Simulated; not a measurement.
# Calculations on TiRu and related structures

### Relaxation

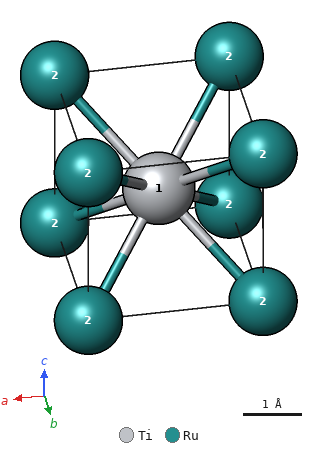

Solid TiRu (set up in Pm-3m), before the relaxation. A ball-and-stick model of the cell of the calculation, seen from a free direction.

Level of theory: DFT PBE, scalar-relativistic, plane waves, PAW.

Input
```yaml
crystal:
  lattice:
    - [3.067, 0.0, 0.0]
    - [0.0, 3.067, 0.0]
    - [0.0, 0.0, 3.067]
  atoms:
    - { symbol: Ti, position: [0.5, 0.5, 0.5] }
    - { symbol: Ru, position: [0.0, 0.0, 0.0] }
basis:
  ecutwfc: 420
kpoints:
  mp_grid: { grid: [14, 14, 14] }
hamiltonian:
  xc: pbe
scf:
  occupations: { method: gaussian, width: 0.1 }
output:
  forces: true
  stress: true
  eigenvalues: true
relax:
  adjacent_minimum: "off"
  f_tol: 0.005
  max_steps: 80
  cell: { stress_tol: 0.05 }
```

### Where does the relaxation end?

The atoms keep their places relative to the cell (all moves are under 0.005 Å). The volume changes by +1.4 %, with a = b = c 3.067 → 3.081 Å (+0.5 %). Some distances before and after: Ti1–Ti1 3.067 → 3.081 Å, Ti1–Ru2 2.656 → 2.669 Å. The space group stays Pm-3m (No. 221). The energy falls by 3.9 meV per cell of the calculation in 3 accepted moves (4 points after the start). All forces vanish by symmetry, so only the cell relaxes. Pressure: 3.09 GPa at the start and −0.01 GPa at the end. At 1 point the geometry stayed and the basis and grid were re-selected for the new cell (energy shift of 0.1 meV per cell of the calculation at most each time).

### Relaxation

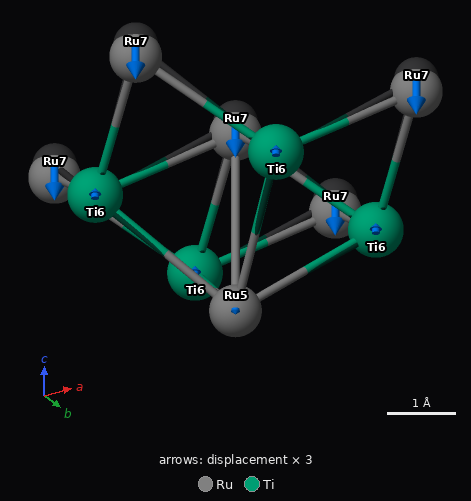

A relaxation of a slab of composition Ti$_{3}$Ru$_{4}$ (cut from the Pm-3m phase). The starting structure is drawn faded, the final one solid; blue arrows show the displacements, 3 times their true length.

The picture is a ball-and-stick view of the atoms within 4.2 Å of the atom that moves most (axes of the 3 × 3 repeat of the cell, outlined in the plane, without the vacuum), seen from a free direction.

Case: (1 0 0) slab, atoms relaxed. The slab is the (1 0 0) face of TiRu.

These are results of DFT PBE, scalar-relativistic, plane waves, PAW, not measurements.

Input file:
```yaml
crystal:
  lattice:
    - [3.0813333777, 0.0, 0.0]
    - [0.0, 3.0813333777, 0.0]
    - [0.0, 0.0, 24.2440001331]
  atoms:
    - { symbol: Ru, position: [0.0, 0.0, 0.3093548902] }
    - { symbol: Ti, position: [0.5, 0.5, 0.3729032602] }
    - { symbol: Ru, position: [0.0, 0.0, 0.4364516301] }
    - { symbol: Ti, position: [0.5, 0.5, 0.5] }
    - { symbol: Ru, position: [0.0, 0.0, 0.5635483699] }
    - { symbol: Ti, position: [0.5, 0.5, 0.6270967398] }
    - { symbol: Ru, position: [0.0, 0.0, 0.6906451098] }
basis:
  ecutwfc: 420
kpoints:
  mp_grid: { grid: [11, 11, 1] }
hamiltonian:
  xc: pbe
scf:
  occupations: { method: gaussian, width: 0.1 }
output:
  forces: true
  eigenvalues: true
relax:
  adjacent_minimum: "off"
  f_tol: 0.02
  max_steps: 60
efield:
  axis: 3
  dipole_correction: true
```

Question: What happened in the run?

Answer: Over 3 accepted moves (4 points after the start) the energy falls by 0.550 eV per cell of the calculation. The largest force component goes from 2 to 0.011 eV/Å. 1 step only repeated the SCF at the same geometry. The largest moves relative to the layer's centre, 0.19 Å, are those of Ru1 and Ru7. Ru7 goes along the normal (−c). Largest moves by element: Ru 0.19 Å, Ti 0.06 Å. The cell stays as it was. Among the contacts that change: Ru5–Ru7 3.081 → 2.918 Å, Ti6–Ru7 2.669 → 2.532 Å, Ru5–Ti6 2.669 → 2.720 Å. Among the angles between lasting bonds that change: Ti6–Ru7–Ti6 109.5° → 118.7°, Ti6–Ru7–Ti6 70.5° → 75.0°.

### A change

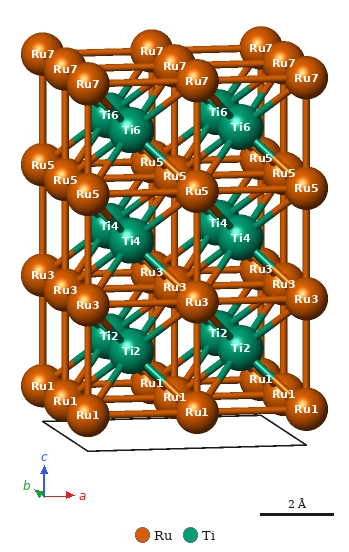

Reference structure: a (1 0 0) slab of TiRu as cut from the relaxed bulk. A ball-and-stick model of the 2 × 2 repeat of the cell, outlined in the plane, without the vacuum, seen slightly off an axis.

Theory: DFT PBE, scalar-relativistic, plane waves, PAW. Settings: plane-wave cutoff 420 eV; occupations gaussian; smearing width 0.1 eV; no spin polarisation. The k-mesh is chosen for each cell (11×11×11, 11×11×1).

Now this is done to it. The atoms of the slab are relaxed at the bulk's in-plane cell.

The input:

The input is the one shown above.

What is the effect?

Answer. The slab isn't stoichiometric; relaxing it gains 0.466 J/m². The top spacing, between the Ru and Ti planes, goes from 1.54 to 1.29 Å (−16.3 %), the bottom one (Ru to Ti) from 1.54 to 1.29 Å (−16.3 %). The work function of the top face goes from 3.99 to 4.06 eV. The cell stays as it was. The largest moves relative to the layer's centre, 0.19 Å, are those of Ru1 and Ru7. Ru7 goes along the normal (−c). By element the largest moves are Ru 0.19 Å, Ti 0.06 Å. Some distances before and after: Ru–Ru 3.081 → 2.918 to 3.081 Å, Ru–Ti 2.669 → 2.532 to 2.720 Å.

The changed structure in the same view:

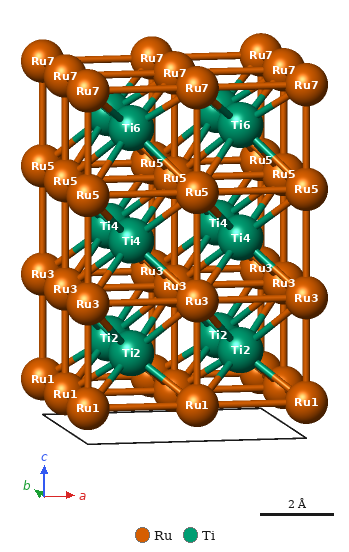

Wall times, where recorded: PBE single point (2 runs, 2 to 7 atoms), 1.9 to 37 s each on one thread (processor not recorded); PBE cell relaxation (2 atoms), 22 s on one thread of Intel Xeon Platinum 8259CL (Skylake/Cascade Lake); PBE relaxation (7 atoms), 2.9 min on one thread (processor not recorded). The times give a sense of scale, and aren't a controlled comparison. Some hosts were shared, and the program was a development build.
